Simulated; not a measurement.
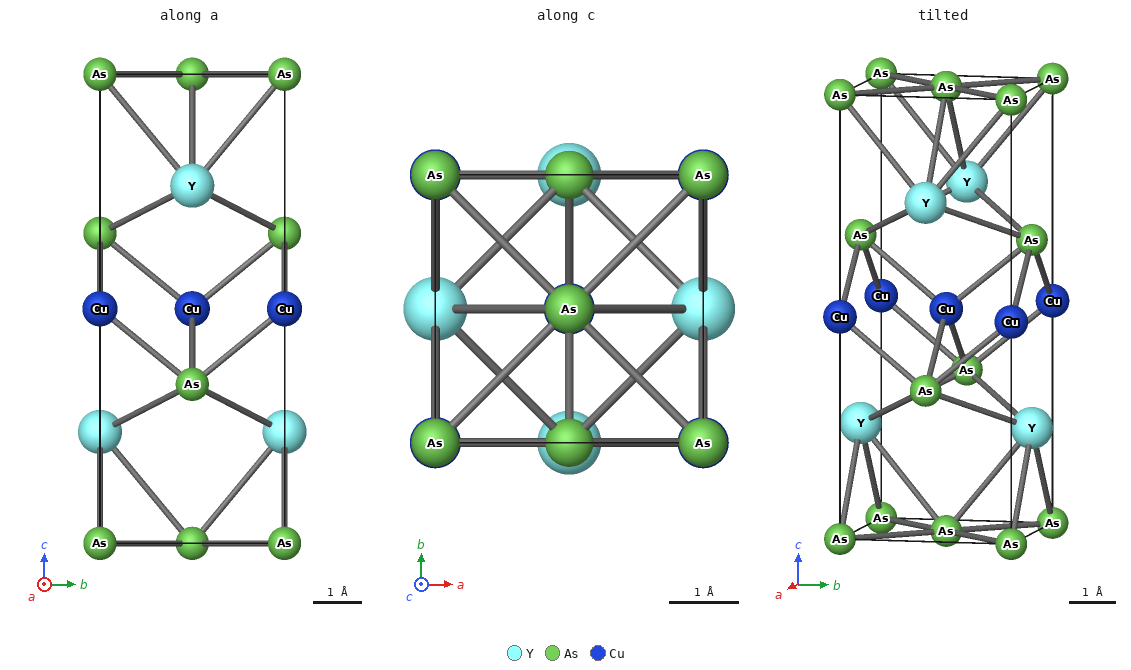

Ball-and-stick drawing of the structure, looking along the a axis, along the c axis and slightly off an axis. Lines trace the edges of the conventional unit cell.

Cell parameters: a = 3.89 Å, b = 3.89 Å, c = 9.88 Å, α = 90.00°, β = 90.00°, γ = 90.00°.

Pairs joined by sticks: As–As up to 2.76 Å, As–Cu up to 3.16 Å, As–Y up to 3.76 Å (cut-off distances).

What is the chemical formula?

Answer. YCuAs₂. The cell holds 2 Y, 2 Cu, 4 As, counting shared atoms by their share.

Which space group does it belong to?

Answer. P4/nmm (No. 129), with Y on 2c, As on 2a, As on 2c and Cu on 2b.

The model was built from a measured structure from the Crystallography Open Database. It went into a calculation with the program.

Run time: the run behind this (8 atoms in its input) took 33 s of wall time on 2 threads (processor not recorded). The program was a development build.
